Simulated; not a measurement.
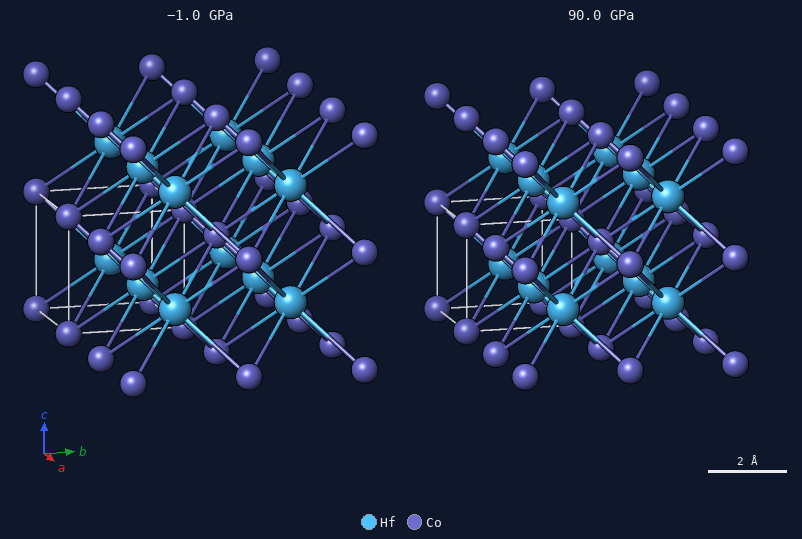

Crystalline HfCo (set up in Pm-3m), relaxed (cell and atoms) at several target pressures. The picture shows the first and the last member. A ball-and-stick model of the cell of the calculation, repeated 3 × 2 × 2 with one cell outlined, seen slightly off an axis.

Computed with an electronic-structure code: DFT PBEsol, scalar-relativistic, plane waves, PAW. (plane-wave cutoff 420 eV; k-point mesh 14 × 14 × 14; occupations gaussian; smearing width 0.1 eV; no spin polarisation; cell and atoms relaxed; force threshold 0.008 eV/Å)

```
pressure (GPa)  volume (Å³/atom)  a (Å)
          −1.0            15.126  3.116
           0.0            15.040  3.110
           1.0            14.957  3.104
           4.0                 ?      ?
          12.0            14.171  3.049
          25.0            13.446  2.996
          50.0            12.413  2.917
          90.0            11.296  2.827
```

**Estimate the missing row from the others, and compare with the calculation.**

Murnaghan's form V = V₀(1 + B′P/B₀)^(−1/B′), with V₀ = 15.040 Å³ from the row at zero pressure, fits the other rows with B₀ = 182 GPa and B′ = 3.54 (largest miss 0.005 Å³). At 4.0 GPa it gives 15.040 × (1 + 3.54 × 4.0/182)^(−1/3.54) = 14.725 Å³ per atom. The calculation gives 14.720 Å³/atom (a = 3.088 Å). The estimate is 0.005 Å³/atom too high. From the first member to the last: Hf–Hf 3.116 → 2.827 Å, Co–Hf 2.698 → 2.448 Å.

The whole series:

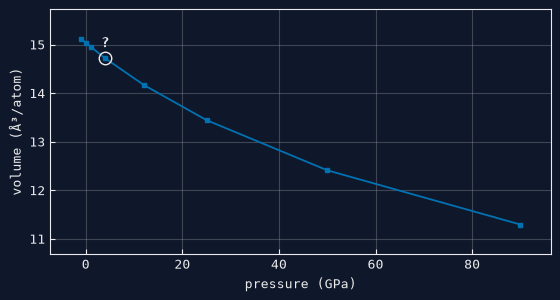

Each member starts from this one structure; whether another phase lies lower wasn't checked.

Limits of the set-up: an element that often carries a moment was run without spin polarisation.

Time and hardware: 8 of the runs behind this (inputs of 2 atoms) took 6.6 to 15 s of wall time each (median 12 s), on 1 to 2 threads of Intel Xeon 6975P-C (Granite Rapids) or Intel Xeon Platinum 8488C (Sapphire Rapids). For example: PBEsol cell relaxation, 15 s on 2 threads. Launch command of the longest: `dft run input.yaml --threads 2 --pin off --max-ram 5120MiB --backend cpu --events-out ev --progress --plain --runs-dir out`. The hosts were shared with other jobs. The program was a development build.
